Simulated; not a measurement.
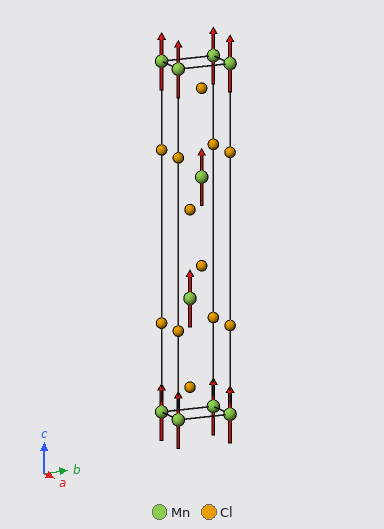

The image is a spheres-only drawing of a crystal, viewed slightly off an axis. The frame is the simulation cell; atoms at its boundary are shown with their periodic copies. Arrows are the site magnetic moments above 0.25 μB (those induced on non-metal atoms are left out); longer means larger, and red and blue are up and down (without spin-orbit coupling the axis itself is arbitrary).

This is the state reached for MnCl2. Level of theory and settings: DFT PBE+D3(BJ), scalar-relativistic, plane waves, PAW, wavefunction cutoff 420 eV, a 9×9×2 k-point mesh, Gaussian smearing of 0.02 eV, collinear spins.

Classify the order and state the moments.

Ferromagnetic (within this cell). Site moments: 3 Mn +4.3 μB. The net spin moment of the whole cell is 15.0 μB, including what lies between the atoms and on sites without an arrow.

Starting structure: a structure as deposited in the Crystallography Open Database. Later steps of the study changed the cell or its atoms. It was run through an electronic-structure code as a DFT input.

The run behind this (9 atoms in its input, 3 SCF iterations) needed 66 s (wall time) on one thread (processor not recorded). The program was a development build.
